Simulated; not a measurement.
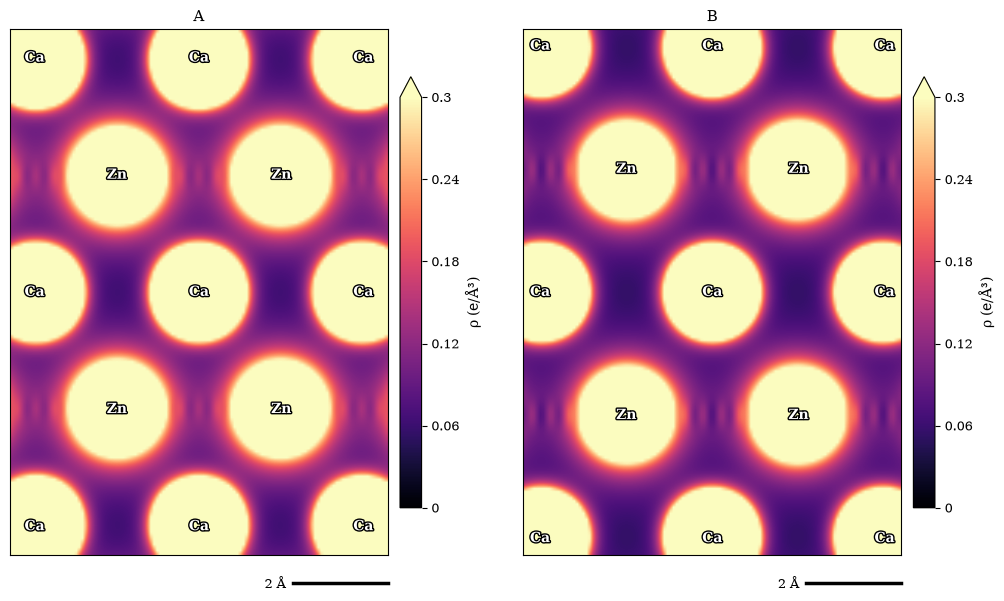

CaZn. The valence pseudo-density of two cells that differ in size, on the (110) plane of each (indices in the axes of the calculation cell), at one length scale and on one colour scale; one has 20.6 and the other 23.7 Å³ an atom.

All numbers below come from DFT LDA, scalar-relativistic, plane waves, PAW.

Q: Which is the denser cell? Describe the effect of the change.

A: Panel A is the smaller cell, by 13 % in volume. From the larger cell to the smaller, Ca–Zn goes from 3.16 to 3.01 Å, and the density at its midpoint from 0.11 to 0.13 e/Å³; the pressure goes from −2.3 to 3.7 GPa.

Time and hardware: of two timed runs behind this (LDA single point), the shorter needed 17 s of wall time and the longer 19 s, on one thread of Arm Neoverse V2. Shared hosts; development build.
